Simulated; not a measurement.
**W: 9 runs along one coordinate**

System: W (1 atom in the cell).
Method: DFT LDA, scalar-relativistic, plane waves, PAW, no spin polarisation.

The 9 runs differ only in the geometry, by a strain of the cell at fixed fractional positions. Against run 5, the strain is εyy = η. The structure derives from an entry of the Crystallography Open Database.

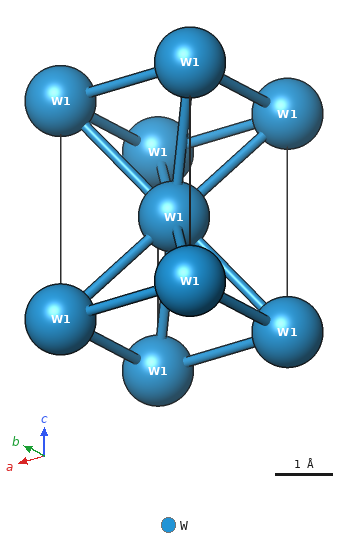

Figure 1. The structure of run 5 (ball-and-stick view of the cell 2 times as large as that of the calculation, set on its symmetry axes, seen at an oblique angle; atoms are numbered from 1 in the order of the input).

## Input of run 5
```yaml
crystal:
  lattice:
    - [0.0, 2.106125, 2.03]
    - [2.03, 0.0, 2.03]
    - [2.03, 2.106125, 0.0]
  atoms:
    - { symbol: W, position: [0.0, 0.0, 0.0] }
basis:
  ecutwfc: 420
kpoints:
  mp_grid: { grid: [20, 20, 20] }
hamiltonian:
  xc: lda
scf:
  occupations: { method: gaussian, width: 0.15 }
output:
  forces: true
  stress: true
  eigenvalues: true
```

Command:
```bash
dft run input.yaml --threads 1 --pin off --max-ram 1228MiB --backend cpu --events-out ev --progress --plain --runs-dir out
```

Run 7 differs from it as follows:
```diff
-    - [0.0, 2.106125, 2.03]
+    - [0.0, 2.258375, 2.03]
-    - [2.03, 2.106125, 0.0]
+    - [2.03, 2.258375, 0.0]
```

## Results, with one run withheld

| run | strain parameter η (%) | free energy per atom, from the lowest run given (meV) | pressure (GPa) |
| --- | --- | --- | --- |
| 1 | −18.0723 | 13.42 | 36.03 |
| 2 | −14.4578 | 0.00 | 18.44 |
| 3 | −10.8434 | 28.58 | 3.97 |
| 4 | −7.2289 | 83.15 | −8.02 |
| 5 | 0.0000 | 223.96 | −25.89 |
| 6 | 3.6145 | 313.27 | −32.51 |
| 7 | 7.2289 | ? | ? |
| 8 | 9.0313 | 486.57 | −40.05 |
| 9 | 10.8434 | 556.12 | −42.00 |

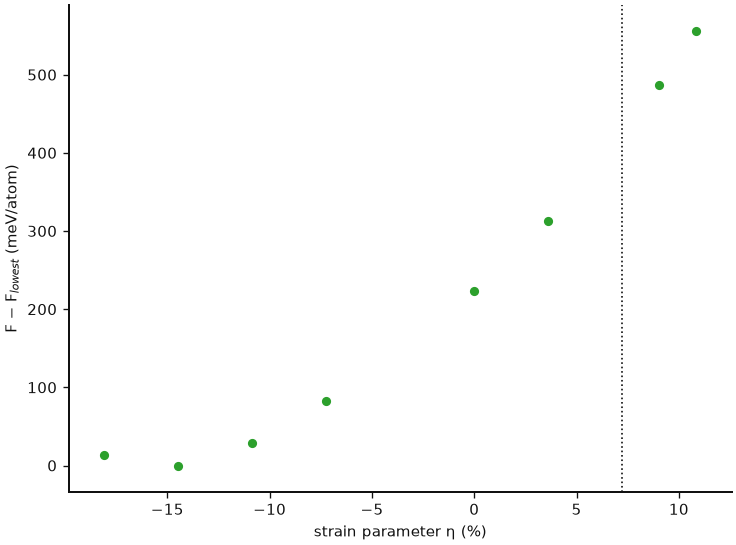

Figure 2. Free energy per atom of the runs given; the dotted line marks run 7.

Fit the runs given and predict run 7.

A cubic polynomial in the coordinate, fitted to the 8 runs given, misses them by at most 8.23 meV per atom. With x = η + 3.3892, it reads F = 143.98 + 20.529 x + 0.67145 x² − 0.0067921 x³ (meV per atom). At run 7 it gives 429.53 meV per atom, and the run itself gives 423.08. The fit has its minimum at η = −16.1900 %.

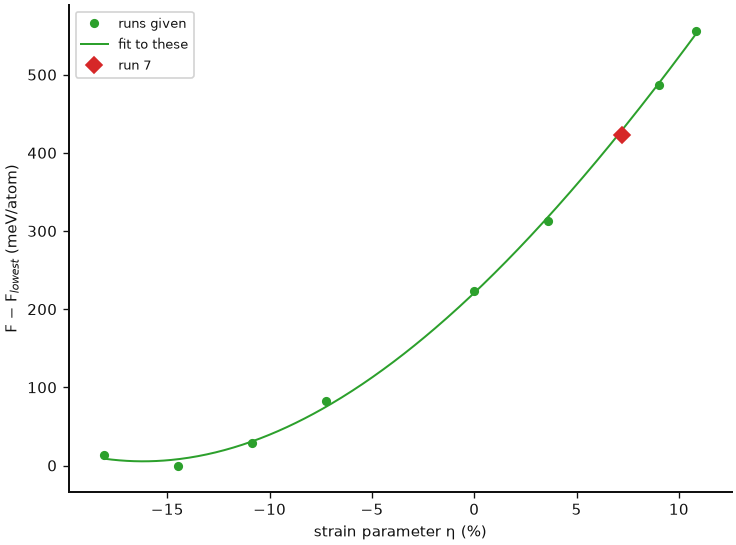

Figure 3. The fit and the withheld run.

## Output, shortened to warnings, some set-up lines, iterations and results (run 7)
```
Basis set: ecut = 420 eV, 355 PW (Γ)
Symmetry: 16 space group operations
k-points: 641 of 8000
Initial density: superposition of atomic densities (neutral atoms: chi_scale 0, normalization atom), corrected by the library's trained network
[...]
SCF iter   1: F=—  HF=-10129.023427 eV  |F-HF|=—  |Δ(HF+E_count)|=         —  Δρ=5.67e-3  dr2=3.55e-3  ethr=1.77e-3  ⟨swp⟩=5.0  Hψ=38472  notcnv=0
SCF iter   2: F=—  HF=-10129.022600 eV  |F-HF|=—  |Δ(HF+E_count)|=   8.27e-4  Δρ=3.32e-3  dr2=1.26e-3  ethr=2.54e-5  ⟨swp⟩=1.0  Hψ=12181  notcnv=0
SCF iter   3: F=—  HF=-10129.022319 eV  |F-HF|=—  |Δ(HF+E_count)|=   2.81e-4  Δρ=2.26e-4  dr2=3.65e-6  ethr=9.01e-6  ⟨swp⟩=2.3  Hψ=8858  notcnv=0
SCF iter   4: F=—  HF=-10129.022318 eV  |F-HF|=—  |Δ(HF+E_count)|=   1.37e-6  Δρ=7.50e-5  dr2=7.58e-7  ethr=2.61e-8  ⟨swp⟩=2.0  Hψ=11446  notcnv=0
SCF iter   5: F=-10129.022317 eV  HF=-10129.022317 eV  |F-HF|=4.62e-9  |Δ(HF+E_count)|=   3.59e-7  Δρ=1.30e-5  dr2=1.25e-8  ethr=5.41e-9  ⟨swp⟩=2.0  Hψ=10550  notcnv=0
SCF iter   6: F=-10129.022317 eV  HF=-10129.022317 eV  |F-HF|=5.98e-10  |Δ(HF+E_count)|=   2.44e-9  Δρ=3.25e-6  dr2=7.69e-10  ethr=8.96e-11  ⟨swp⟩=2.1  Hψ=22925  notcnv=0
SCF 1 converged in 6 iterations: F = -10129.022317 eV  dr2 = 7.69e-10
SCF converged after 6 iterations
Free energy (F): -10129.022317 eV
Harris-Foulkes:  -10129.022317 eV  (|F-HF|=5.98e-10)
Internal energy: -10129.009667 eV  (E = F + TS)
E sigma→0 (E₀):  -10129.015992 eV
Entropy (-TS):   -0.012650 eV (-12.650 meV/atom)
Fermi energy:    18.207578 eV
--- Per-component energies (eV) ---
  E_band       = -137.434023
  E_kinetic    = 443.751541
  E_local      = -718.213706  (includes V_loc(G=0)·N_el)
  E_nonlocal   = 6.052125
  E_hartree    = 247.976271
  E_xc         = -262.300142
  E_vxc        = -235.436674  (∫ρ·V_xc dr)
  E_paw        = -8309.066832  (= ΣΔE_a)
  E_vpaw       = -129.539238  (= ΣTr[D̂ρ^β])
  E_aug_tail   = -0.000065  (compensation charges beyond the density's cutoff)
  E_ewald      = -1537.492012
  E_core_change = 0.283153  (= ΣΔE_core)
  E_smearing   = -0.012650  (= −TS)
  E_closure    = 0.000000  (closes the sum)
  Σ components = -10129.022317   (vs F -10129.022317, Δ=0.00e0)
--- Forces (eV/Å), atoms counted from 1 ---
  atom   1  W     -0.00000000    -0.00000000     0.00000000
  max |Σ_I F_I| component: 9.86e-32 eV/Å
--- Stress (GPa, compression-positive) ---
      -41.247353      -0.000000      -0.000000
       -0.000000     -30.953339      -0.000000
       -0.000000      -0.000000     -41.247353
  P = ⅓ Tr σ = -37.8160 GPa (-378.160 kbar)
```

Notes: Spin–orbit coupling is left out, which matters for W.

Timing: 9 timed runs behind this (LDA single point) took 4.7 to 6.1 s of wall time each (median 5.2 s), on one thread (processor not recorded). The program was a development build.
